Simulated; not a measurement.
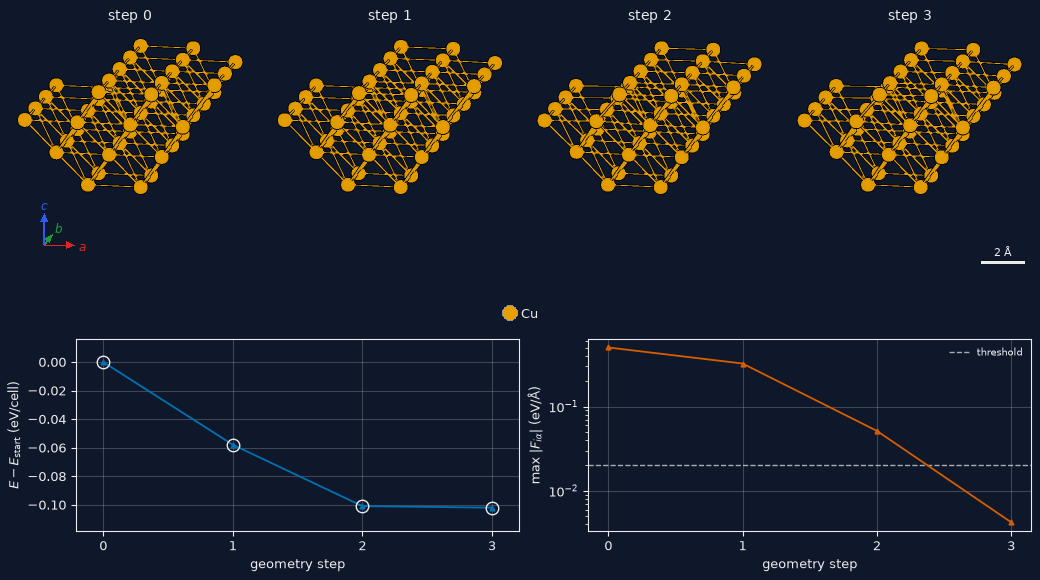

Frames of a constrained relaxation of a slab of composition Cu (cut from the Fm-3m phase), marked on the history of the run. The picture is a ball-and-stick view of the atoms within 5.8 Å of the atom that moves most (axes of the 1 × 2 repeat of the cell, outlined in the plane, without the vacuum), seen slightly off an axis.

Case: stripe over 3 of 6 cells, two steps. 12 atoms are held fixed.

Level of theory: DFT PBEsol, scalar-relativistic, plane waves, PAW. Set-up: plane-wave cutoff 420 eV; k-point mesh 3 × 14 × 1; occupations gaussian; smearing width 0.1 eV; no spin polarisation; dipole correction; atoms relaxed in a fixed cell; force threshold 0.02 eV/Å; at most 45 steps.

**What happens along the run?**

The largest moves, 0.13 Å, are those of Cu atoms. The lattice vectors keep their values. Some distances before and after: Cu–Cu 2.520 → 2.433 Å, Cu–Cu 2.520 → 2.461 Å, Cu–Cu 2.520 → 2.571 Å, Cu–Cu 2.520 → 2.489 Å. Over 3 geometry steps the energy falls by 0.102 eV per cell of the calculation. The largest force component left free by the constraints goes from 0.5 to 0.0042 eV/Å. From step 0 to 1: Cu atoms move most (0.05 Å), energy −57.9 meV per cell of the calculation. From step 1 to 2: Cu atoms move most (0.07 Å), energy −43.0 meV per cell of the calculation. From step 2 to 3: energy −1.1 meV per cell of the calculation.

```
step  E − E(0), meV/atom  largest force component, eV/Å
   0                0.00                         0.5035
   1               -2.14                         0.3249
   2               -3.74                         0.0516
   3               -3.78                         0.0042
```

Timing: a run of the PBEsol relaxation behind this (27 atoms in its input) took 6.9 min of wall time on 4 threads of Intel Xeon 6975P-C (Granite Rapids), with a peak memory of 5.4 GiB. Command: `dft run input.yaml --threads 4 --pin off --max-ram 12288MiB --backend cpu --events-out ev --progress --plain --runs-dir out`. The host was shared with other jobs. The program was a development build.
